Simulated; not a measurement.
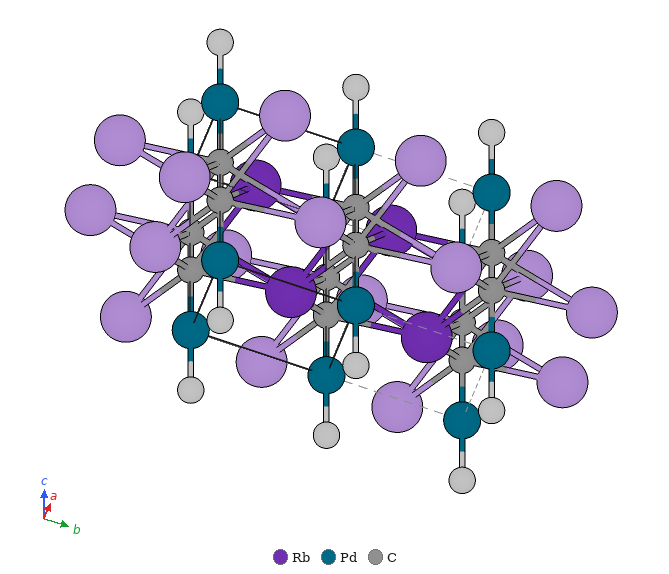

Shown here is a ball-and-stick view of the crystal, taken from a general direction. One conventional unit cell is drawn solid; the view covers 1×2×1 cells. Neighbours across the faces are drawn wherever a bond reaches them, in fainter colours.

Rb2PdC2, space group P-3m1 (No. 164), a = 5.38 Å, b = 5.38 Å, c = 5.27 Å, α = 90.00°, β = 90.00°, γ = 120.00°.

Method used: DFT r2SCAN, scalar-relativistic, plane waves, PAW. It ran with plane-wave cutoff 500 eV, Brillouin-zone sampling on a 6×6×6 mesh, Gaussian smearing of 0.02 eV, no spin polarisation.

Question: What is the electronic character?

Answer: A semiconductor at this level, with a gap of 1.73 eV on the k-mesh (the true edges may lie between mesh points, so the gap can be somewhat smaller).

The model was built from a structure as deposited in the Crystallography Open Database. Earlier steps of the study, as a rule a relaxation of our own, may have changed the cell and positions, so they can lie some per cent off the listed ones. The program was used for an electronic-structure calculation on it.

Run time: a run of the calculation behind this (5 atoms in its input, 2 SCF iterations) needed 35 s on one thread of Intel Xeon at 2.5 GHz (Skylake/Cascade Lake), with a peak memory of 0.63 GiB. The host was shared, so the time is rough. The program was a development build.
